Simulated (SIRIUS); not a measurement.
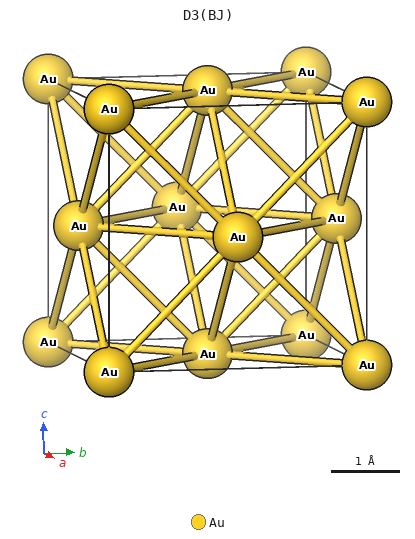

Crystalline Au (set up in Fm-3m), relaxed (cell and atoms) with several dispersion corrections. The picture shows the result with D3(BJ). The picture is a ball-and-stick view of the conventional cell (4 times the calculation's cell), seen slightly off an axis. Lengths and directions refer to the drawn axes.

Computed with SIRIUS 7.12.0: RPBE, dojo-sr-pbe-0.4.1-standard. (plane-wave cutoff 1054 eV; k-point mesh 8 × 8 × 8; occupations fermi-dirac; smearing width 0.05 eV; optimiser BFGS; no spin polarisation)

| dispersion correction | volume (Å³/atom) | a (Å) |
| --- | --- | --- |
| D3(BJ) | 15.010 | 3.916 |
| D4 | 17.222 | 4.099 |
| D3 | 18.209 | 4.176 |
| none | ? | ? |

> One row is withheld. What does the calculation give there?

With none the volume is the largest of the series, above D3 (18.209). The calculation gives 18.524 Å³/atom (a = 4.200 Å). In order of volume: D3(BJ) < D4 < D3 < none; the spread is 23.4 %.

Whether another phase lies lower wasn't checked.

Wall time of the runs: RPBE+D3(BJ) cell relaxation, 32 s; RPBE+D4 cell relaxation, 49 s; RPBE cell relaxation, 62 s; RPBE+D3 cell relaxation, 62 s. They ran on one thread of Intel Xeon Platinum 8259CL (Skylake/Cascade Lake). This isn't a like-for-like benchmark. The hosts were shared with other jobs, which can slow a run.
